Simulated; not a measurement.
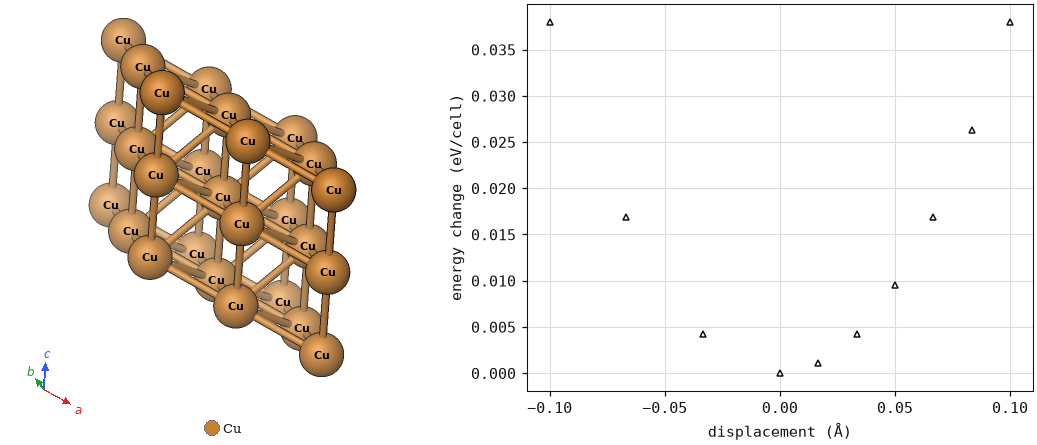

Caption: Energy change against displacement for Cu, space group I4/mmm (No. 139). The cell is drawn beside the plot.

The points at displacement −0.0667, 0.0333 and 0.1 follow from computed ones by symmetry.

The energy rises on both sides of the starting structure, which is therefore a minimum along this path. The energy change is 0.0380 eV/cell at displacement −0.1000 Å and 0.0380 eV/cell at 0.1000 Å; the lowest computed point is at displacement 0.0000 Å (0.0000 eV/cell). The harmonic force constant k (E = k x²/2 near the start) is 7.57 eV/Å².

How it was computed, with an electronic-structure code: one atom of a crystal moved along a line, all else fixed, by plane-wave density functional theory with PAW datasets, free energies less that of the undisturbed cell; scalar-relativistic. Level: r2SCAN, no spin polarisation.

wave cutoff 500 eV; k mesh 12×12×12; occupations Gaussian; smearing width 0.15 eV; k shift (0, 0, 0) (mesh steps); start as given; moved atom 1; direction (0, 0, 1) (Cartesian unit vector).

Starting cell:
```yaml
crystal:
  lattice:
    - [-2.88559, -2.88559, 2.75216]
    - [2.88559, 2.88559, 2.75216]
    - [-2.88559, 2.88559, -2.75216]
  atoms:
    - { symbol: Cu, position: [0.50000, 0.00000, 0.50000] }
    - { symbol: Cu, position: [0.00000, 0.00000, 0.50000] }
    - { symbol: Cu, position: [0.50000, 0.00000, 0.00000] }
    - { symbol: Cu, position: [0.00000, 0.00000, 0.00000] }
    - { symbol: Cu, position: [0.50000, 0.50000, 0.50000] }
    - { symbol: Cu, position: [0.00000, 0.50000, 0.50000] }
    - { symbol: Cu, position: [0.50000, 0.50000, 0.00000] }
    - { symbol: Cu, position: [0.00000, 0.50000, 0.00000] }
```

Limits of the calculation: reference crystal is not relaxed.

Time and hardware: 7 of the runs behind this (r2SCAN single point; inputs of 8 atoms) took 68 s to 2.2 min of wall time each (median 1.7 min), on 2 threads of virtual AMD Turin (Zen 5). Launch command: `dft run input.yaml --threads 2 --pin off --max-ram 5120MiB --backend cpu --events-out ev --progress --plain --runs-dir out`. The hosts were shared, so the times are rough. The program was a development build.
